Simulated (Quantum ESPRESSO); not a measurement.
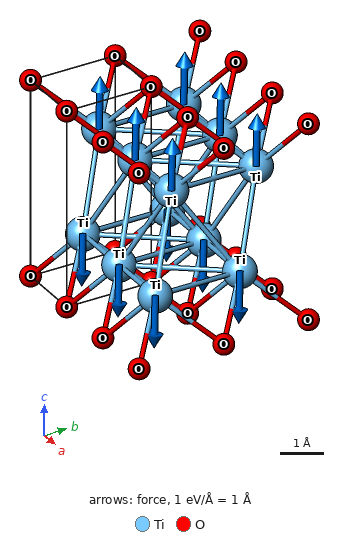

Starting geometry of crystalline Ti₂O (set up in P-1) with the computed forces as blue arrows. Style: ball-and-stick. Shown: the cell of the calculation, repeated 3 × 2 × 1 with one cell outlined, slightly off an axis.

The run lets the atoms move in a fixed cell. The cell is held at a strain of −4.0 % (shear xy).

The calculation used Kohn-Sham DFT of a periodic cell, PBEsol, GBRV 1.5 PBEsol (Quantum ESPRESSO 7.5).

The input:
```
&CONTROL
  calculation = 'relax'
  prefix = 'pwscf'
  outdir = './tmp'
  pseudo_dir = './pseudo'
  tprnfor = .true.
  tstress = .true.
  disk_io = 'low'
  nstep = 40
  forc_conv_thr = 0.0004
  etot_conv_thr = 1d-05
/
&SYSTEM
  ibrav = 0
  celldm(1) = 8
  nat = 3
  ntyp = 2
  ecutwfc = 45
  ecutrho = 360
  nbnd = 22
  occupations = 'smearing'
  smearing = 'fd'
  degauss = 0.00367493
/
&ELECTRONS
  conv_thr = 6d-10
  electron_maxstep = 120
  mixing_beta = 0.5
/
&IONS
  ion_dynamics = 'bfgs'
/
ATOMIC_SPECIES
Ti    47.8670 ti_pbesol_v1.4.uspp.F.UPF
O     15.9990 o_pbesol_v1.2.uspp.F.UPF
CELL_PARAMETERS alat
  0.6896083060291  -0.0137921661206   0.0000000000000
 -0.3567485192538   0.6041143947403   0.0000000000000
  0.0000000000000   0.0000000000000   1.1132849031702
ATOMIC_POSITIONS crystal
Ti     0.3333333333    0.6666666667    0.7212600000
Ti     0.6666666667    0.3333333333    0.2787400000
O      0.0000000000    0.0000000000    0.0000000000
K_POINTS automatic
8 8 5 0 0 0
```

Command:
```bash
OMP_NUM_THREADS=1 mpirun -n 2 pw.x -nk 2 -in pw.in > pw.out
```

What follows when this structure is relaxed?

It isn't relaxed: the largest force vector, on Ti atoms, is 1.30 eV/Å. The atoms end up moving mostly along the starting forces (cosine between the two patterns 1.00). The largest moves, 0.064 Å, are those of Ti atoms. O stays in place. The lattice vectors keep their values. Some distances before and after: Ti–Ti 3.137 → 3.027 Å, Ti–Ti 2.663 → 2.770 Å, Ti–Ti 3.122 → 3.016 Å, Ti–Ti 3.106 → 3.004 Å. Among the angles between lasting bonds that change: Ti–O–Ti 84.9° → 86.9°, Ti–O–Ti 95.1° → 93.1°. The space group stays P-1 (No. 2). The energy falls by 78.8 meV per cell of the calculation in 5 geometry steps. Largest force component: 1.3 eV/Å at the start, 0.0092 eV/Å at the end.

Cost: the PBEsol relaxation behind this (3 atoms in its input) took 2.6 min on 2 MPI ranks of Arm Neoverse V2. The host was shared, so the time is rough.
